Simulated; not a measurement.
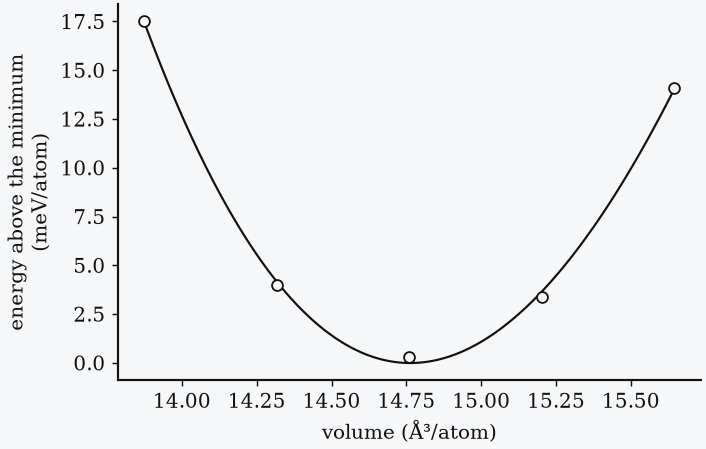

Plotted: energy above the minimum against volume.

How it was computed, with an electronic-structure code: third-order Birch-Murnaghan fit to density functional energies at scaled volumes of the given relaxed cell, shape and atoms relaxed at each volume (as far as symmetry leaves them free); energies count from the fitted minimum; plane waves with PAW datasets, Γ-centred k mesh. Level: PBEsol, collinear spin. The state reached is ferromagnetic.

For which of these solids was it computed?
A. BaFeO₃, Pm-3m (No. 221)
B. MnAs, P6_3/mmc (No. 194)
C. Fe₂B, I4/mcm (No. 140)

B, MnAs: energy above the minimum from 0.3 meV/atom to 17.5 meV/atom, V0 14.76 Å³/atom, B0 94.2 GPa. The others give: BaFeO₃, energy above the minimum from −0.1 meV/atom to 112.3 meV/atom, V0 11.72 Å³/atom, B0 167 GPa; Fe₂B, energy above the minimum from 0.1 meV/atom to 26.8 meV/atom, V0 8.601 Å³/atom, B0 245 GPa.

For BaFeO₃, limits of the calculation: another magnetic order may lie lower.

Timing: 18 of the runs behind this (inputs of 4 to 6 atoms) took 11 s to 4.5 min of wall time each (median 1.7 min), on 1 to 2 threads of various Arm Neoverse and Intel Xeon processors. The hosts were shared, so the times are rough. The program was a development build.
